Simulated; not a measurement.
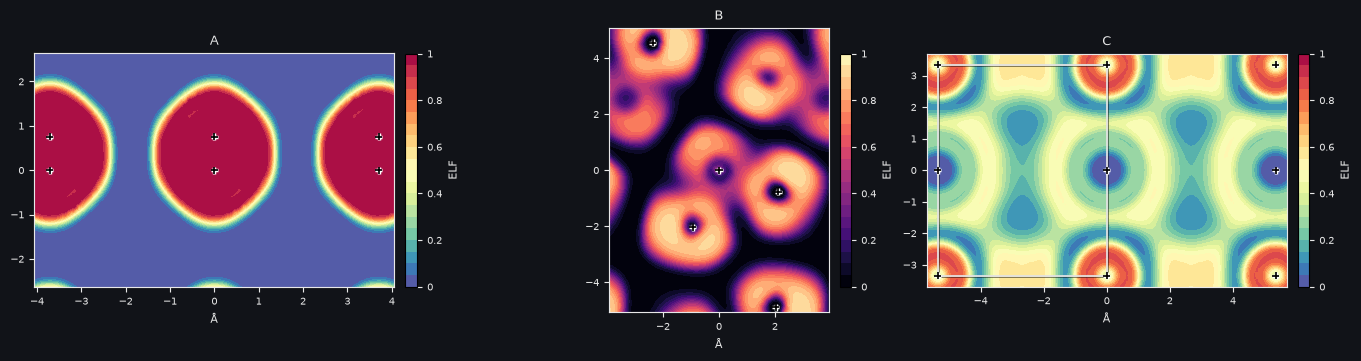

The ELF of 3 systems, each on a plane through atoms (crosses mark nuclei in the plane).

Theory: DFT PBE, scalar-relativistic, plane waves, PAW.

System 1: AsS, the (010) plane of the conventional cell. Space group P2₁/c; a structure from a database of computed crystals, not necessarily the ambient phase; started from the database_14 prototype, which need not be the ambient phase.

```
As S
1.0
     7.14116    0.00000   -0.06397
     0.00000   14.90751    0.00000
    -4.30200    0.00000    9.48896
As S
16 16
Direct
  0.64957 0.99012 0.86666
  0.35043 0.49012 0.63334
  0.35043 0.00988 0.13334
  0.64957 0.50988 0.36666
  0.46086 0.13823 0.57729
  0.53914 0.63823 0.92271
  0.53914 0.86177 0.42271
  0.46086 0.36177 0.07729
  0.86440 0.12300 0.68478
  0.13560 0.62300 0.81522
  0.13560 0.87700 0.31522
  0.86440 0.37700 0.18478
  0.68735 0.15939 0.94627
  0.31265 0.65939 0.55373
  0.31265 0.84061 0.05373
  0.68735 0.34061 0.44627
  0.38494 0.00593 0.65103
  0.61506 0.50593 0.84897
  0.61506 0.99407 0.34897
  0.38494 0.49407 0.15103
  0.89610 0.98582 0.78485
  0.10390 0.48582 0.71515
  0.10390 0.01418 0.21515
  0.89610 0.51418 0.28485
  0.43366 0.21882 0.75227
  0.56634 0.71882 0.74773
  0.56634 0.78118 0.24773
  0.43366 0.28118 0.25227
  0.94578 0.19942 0.88806
  0.05422 0.69942 0.61194
  0.05422 0.80058 0.11194
  0.94578 0.30058 0.38806
```

System 2: H, the (100) plane of the conventional cell. Space group I4/mmm; a structure from a database of computed crystals, not necessarily the ambient phase.

System 3: Y2In, the (010) plane of the conventional cell. Space group P6₃/mmc; changed on purpose from its base cell (volume × 0.97, shape and atoms relaxed).

```xyz
6
Lattice="5.3585 0.0000 0.0000 -2.6793 4.6406 0.0000 0.0000 0.0000 6.6830" Properties=species:S:1:pos:R:3 pbc="T T T"
Y     0.0000    3.0938    5.0122
Y     2.6793    1.5469    1.6707
Y     0.0000    0.0000    0.0000
Y     0.0000    0.0000    3.3415
In    0.0000    3.0938    1.6707
In    2.6793    1.5469    5.0122
```

Match each panel to its system.

Answer. Panel A is system 2, H: the plane holds H. H–H (0.75 Å): the ELF peaks at about 1 between the atoms. Panel B is system 1, AsS: the plane holds As and S. As–S (2.26 Å): the ELF peaks at about 0.85 between the atoms; a shared electron pair. Panel C is system 3, Y2In: the plane holds Y and In. Y–In (3.34 Å): the ELF is about 0.30 at the midpoint and 0.10 at its lowest between the atoms: no localised pair shows between them.

Wall times: PBE fixed-volume relaxation (6 atoms), 63 s on one thread; PBE cell relaxation (2 runs, 2 to 32 atoms), 3.9 s to 3 min each on 4 threads. They ran on various Intel Xeon processors. Launch command of the longest: `dft run input.yaml --threads 4 --pin off --max-ram 10240MiB --backend cpu --events-out ev --progress --plain --runs-dir out`. Each time covers all that its run computed. The hosts were shared with other jobs. The program was a development build.
